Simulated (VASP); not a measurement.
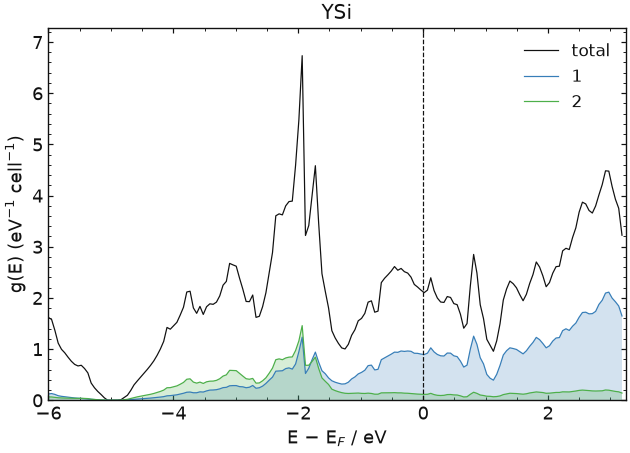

Density of states. Energies are counted from the Fermi level. The partial curves are projected inside the PAW spheres; the rest of the total lies in parts that aren't drawn and between the spheres.

Structure: YSi, space group Cmcm (No. 63), 4 atoms in the primitive cell; a = 5.64 Å, b = 5.64 Å, c = 3.80 Å, α = 90.00°, β = 90.00°, γ = 135.90°.

VASP; PBEsol, VASP PAW PBE potentials, release 64 (Y_sv, Si), no spin polarisation, no spin-orbit coupling, 10×10×10 k mesh in the self-consistent step, 520 eV cutoff, Methfessel-Paxton smearing of 0.1 eV.

### Assign each number in the legend. The candidates: Si p, Y d.

1 is Y d; 2 is Si p.

### What is the density of states at the Fermi level?

It is a metal. The density of states at the Fermi level is about 2.2 per eV and cell (mean within 0.25 eV), or 0.56 per atom.

The density of states was taken on a 15×15×15 mesh with the tetrahedron method. The PAW data sets were made with another functional. The cell was derived from a database entry in an earlier step, so it needn't be the measured one.

The VASP run behind this (4 atoms in its input) took 5 min on 4 MPI ranks of Intel Xeon Platinum 8559C (Emerald Rapids). Command: `mpirun -np 4 vasp_std > vasp.out`. The host was shared with other jobs, which can slow a run.
